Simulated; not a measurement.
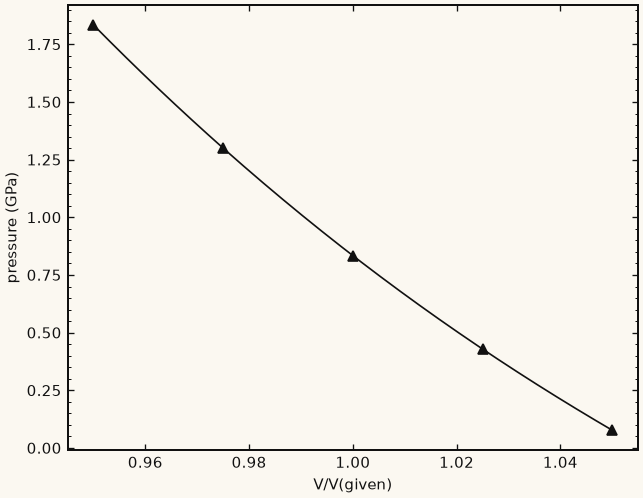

The plot gives the computed pressure against V/V(given) for KBr, space group Fm-3m (No. 225).

Cell as given: a = 4.656 Å, b = 4.656 Å, c = 4.656 Å, α = 60.00°, β = 60.00°, γ = 60.00°; 2 atoms.

Method: periodic Kohn-Sham DFT of a crystal at fixed atoms, scaled to the stated factor times the given cell; pressure positive in compression. Level: PBE.

| setting | value |
| --- | --- |
| method | frozen-core PAW |
| relativity | scalar |
| k mesh | 7×7×7 |
| occupations | Fermi–Dirac |
| smearing width | 0.01 eV |
| wave cutoff | 420 eV |
| PAW set | soft_2 |

V(given) is 35.69 Å³/atom.

Tabulate the plotted points.

| V/V(given) | pressure (GPa) |
| --- | --- |
| 0.950 | 1.834 |
| 0.975 | 1.300 |
| 1.000 | 0.834 |
| 1.025 | 0.429 |
| 1.050 | 0.077 |

Limits of the calculation: the volumes run don't bracket the minimum of the energy, so any equilibrium value is extrapolated.

Time and hardware: 5 timed runs behind this (inputs of 2 atoms) needed 2.4 to 9.9 s of wall time each (median 2.4 s), on one thread of Arm Neoverse V1. The hosts were shared, and the program was a development build.
